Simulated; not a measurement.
# AlAs: single-point calculation

- system: AlAs (F-43m, 2 atoms in the cell)
- method: DFT, PBE, plane waves, PAW, no spin polarisation

The structure derives from an entry of the Crystallography Open Database. The run did not end well.

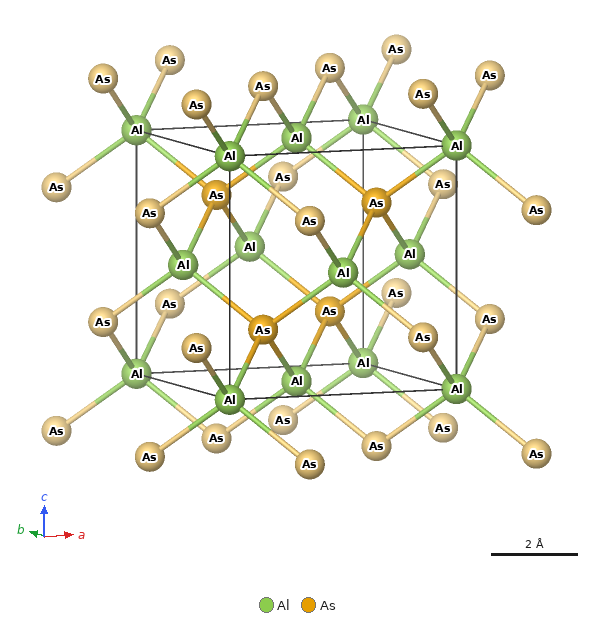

**Figure 1.** The structure (ball-and-stick view of the cell 4 times as large as that of the calculation, set on its symmetry axes, seen slightly off an axis; neighbours outside the cell are drawn fainter). An atom can appear more than once, as a periodic image.

**Input file**
```yaml
crystal:
  lattice:
    - [0.0, 2.8642887511, 2.8642887511]
    - [2.8642887511, 0.0, 2.8642887511]
    - [2.8642887511, 2.8642887511, 0.0]
  atoms:
    - { symbol: Al, position: [0.0, 0.0, 0.0] }
    - { symbol: As, position: [0.75, 0.75, 0.75] }
basis:
  ecutwfc: 420
  ecutrho_ratio: 4
kpoints:
  mp_grid: { grid: [10, 10, 10] }
hamiltonian:
  xc: pbe
scf:
  occupations: { method: gaussian, width: 0.05 }
  max_iter: 2
output:
  forces: true
  stress: true
```

Launched with:
```bash
dft run input.yaml --threads 2 --pin off --max-ram 2662MiB --backend cpu --events-out ev --progress --plain --runs-dir out
```

**Output**
```
Engine: dft, aarch64-unknown-linux-gnu
Pseudopotentials: kind: paw
Pseudopotential: Al, paw, valence charge 3, recommended cutoff 420 eV (normal), Al.paw
Pseudopotential: As, paw, valence charge 15, recommended cutoff 420 eV (normal), As.paw
Functional definition: PBE
  parameter kappa = 0.804
  parameter beta = 0.06672455060314922
  exchange = pbe_x(kappa = kappa, mu = beta*pi^2/3)
  correlation = pbe_c(beta = beta)
Crystal: 2 atoms, lattice volume = 46.998 Å³
Basis set: ecut = 420 eV, 941 PW (Γ), exchange–correlation on 60×60×60 points (8 copies of the dense FFT grid, shifted against one another)
Bands: 13, of which v1, the nominal top of the filled ones, is band 9 counted from 1 (8 counted from 0)
Symmetry: 24 space group operations
Space group: F-43m (ITA 216), of the structure as read, at distance tolerance 3.6e-5 Å
k-points: 47 of 1000 (time reversal used)
Non-local potential: Al, projectors of the file, l = 0: 2, l = 1: 2, l = 2: 1
Non-local potential: As, projectors of the file, l = 0: 2, l = 1: 2, l = 2: 3, l = 3: 1
PAW form: soft (Blöchl's): semilocal exchange-correlation on the pseudo side does not see the compensation charge
PAW one-centre angular grid: Al, 110 points (default); XC on 64 Gauss nodes
PAW one-centre angular grid: As, 590 points (default); XC on 64 Gauss nodes
Initial density: superposition of atomic densities (neutral atoms: chi_scale 0, normalization atom), corrected by the library's trained network
Initial wavefunctions: pseudopotential atomic-orbital guess
Functional: x = pbe(κ = 0.804, μ = 0.2195149727645171), c = pbe(β = 0.06672455060314922)
SCF iter   1: F=—  HF=-5394.616427 eV  |F-HF|=—  |Δ(HF+E_count)|=         —  Δρ=1.80e-3  dr2=2.93e-3  ethr=1.77e-3  ⟨swp⟩=1.0  Hψ=4503  notcnv=0
preconditioner: auto → none  [insulator: Δε(μ)=1.477 eV  Ē_g=9.717 eV  σ=0.050 eV  W_gap=1.00  n_scr=14 (ndim 8)  ℏωp=15.3 eV  f_vac=0.008  D(μ)=0.00/eV (n_scr^D=0)  ε∞_Penn≈3.5]
SCF iter   2: F=—  HF=-5394.615780 eV  |F-HF|=—  |Δ(HF+E_count)|=   6.46e-4  Δρ=5.48e-4  dr2=1.43e-4  ethr=1.63e-5  ⟨swp⟩=1.0  Hψ=1619  notcnv=0
Error: did not converge after 2 iterations: dr2 = 1.43e-4 (threshold 1.00e-7), under the density mixer `msr1`, which `scf.mixing.algorithm: auto` chose by the deck's other keys (type `scf.mixing.algorithm: msr1` to keep it); raise `scf.max_iter`, which need not help a stalled SCF, or adjust the mixing (`scf.mixing`) or, under a smearing, its width (`scf.occupations.width`, in either direction: another width is another result); this SCF holds its density and magnetisation to the symmetry operations that it keeps, and cannot end on a state that breaks one of them: if the state sought breaks one, re-run with `crystal.symmetry.detect: false`, without `crystal.symmetry.time_reversal: true`, on a non-collinear deck whose state breaks time reversal, with `crystal.symmetry.time_reversal: false` beside it (there exact exchange or a DFT+U term alone can polarise the run; a magnetic state wants starting moments), where the deck allows it (that run may end on another state, and need not converge either); this run sums exchange and correlation on more points than the dense box has (`basis.xc_grid`), where a deck that converges on the dense box may not converge: try another level (where the key is left out runs that use forces, runs that use the stress, dielectric runs by a finite field, finite-displacement phonons, runs of phonons.displacement_patterns under a GGA or a meta-GGA, phonons by method: dfpt, dielectric runs by the response, runs on support functions, runs on PAW files under a meta-GGA or a hybrid on one, runs at kind: all_electron or under a hybrid on a GGA, runs under a text's formulas of a gradient, and runs on PAW files that evaluate rPW86 or Becke's exchange or LYP's correlation can take a finer level, which can go by the root key accuracy; a number is taken as typed), or, where it is served, `1`, the dense box, on which forces and the stress change with where the atoms sit on the grid; a lower level also moves a field's Born charges, by the response (dielectric, § Limitations, in the input reference) or by a finite field; under a meta-GGA, try another mixer (`scf.mixing.algorithm: anderson` or `broyden`); mind that the stability of the state on which such a run converges can go unchecked at the default of `scf.lower_state_search`; see `basis.xc_grid`, Limitations — the other mixer that `auto` picks from is left to try (`scf.mixing.algorithm: broyden`); it can need more iterations, either can converge an SCF that the other leaves open, and the two can end on different states; the input reference at `scf.mixing.algorithm` says more, and from which start to try it
```

**What the run reported**

- outcome: not converged
- space group (tolerance 0.01 Å): F-43m (216)
- hardware: 2 threads of Arm Neoverse V2, 24 GiB of memory available, shared host
- wall time: 0.75 s (CPU time 1.4 s)
- peak memory: 0.29 GiB

**What went wrong**

This input holds a deliberate fault: too few SCF iterations. The cap is below what the field needs. The run did not converge: “did not converge after 2 iterations: dr2 = 1.43e-4 (threshold 1.00e-7), under the density mixer `msr1`, which `scf.mixing.algorithm: auto` chose by the deck's other keys (type `scf.mixing.algorithm: msr1` to keep it) …” Its last values are not results.
